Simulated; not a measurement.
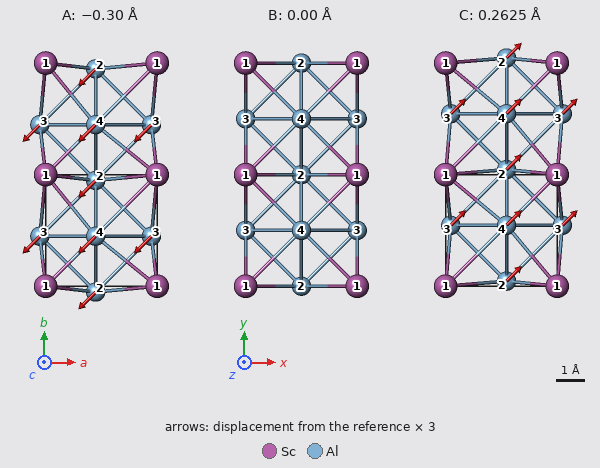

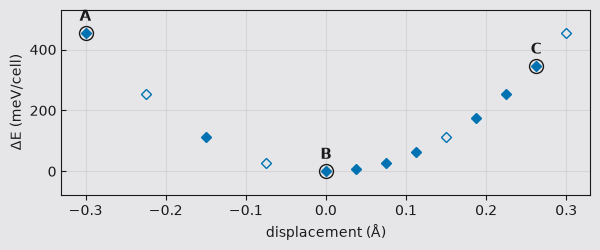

Crystalline ScAl$_{3}$ (Pm-3m): the whole Al sublattice is shifted rigidly, along Cartesian [1 1 0], all else fixed. The lettered frames are marked on the plot. Hollow markers are points alike by symmetry, not computed again. Style: ball-and-stick. Shown: the cell of the calculation, repeated 1 × 2 × 2 with one cell outlined, along the c axis. Red arrows: displacements from the reference.

Method: DFT PBEsol, scalar-relativistic, plane waves, PAW. (plane-wave cutoff 420 eV; k-point mesh 12 × 12 × 12; occupations gaussian; smearing width 0.15 eV; no spin polarisation). Energies (free energies at the smearing named) are counted from the relaxed crystal.

Read off the main features of the energy profile.

Of the computed points the lowest is at the displacement 0.00 Å, 0 meV/cell. The end points stand at 454 meV/cell (−0.30 Å) and 454 meV/cell (0.30 Å). A fit over the points gives a curvature at zero of about 9.9 eV/Å² per cell. The well is symmetric. At the highest point the shortest interatomic distance is 2.58 Å, against 2.88 Å in the reference. The distortion takes the space group from Pm-3m to Amm2.

Run times: 9 of the runs behind this (PBEsol single point; inputs of 4 atoms) took 4.9 to 23 s of wall time each (median 22 s), on one thread of Arm Neoverse V2. Launch command: `dft run input.yaml --threads 1 --pin off --max-ram 2560MiB --backend cpu --events-out ev --progress --plain --runs-dir out`. The hosts were shared with other jobs. The program was a development build.
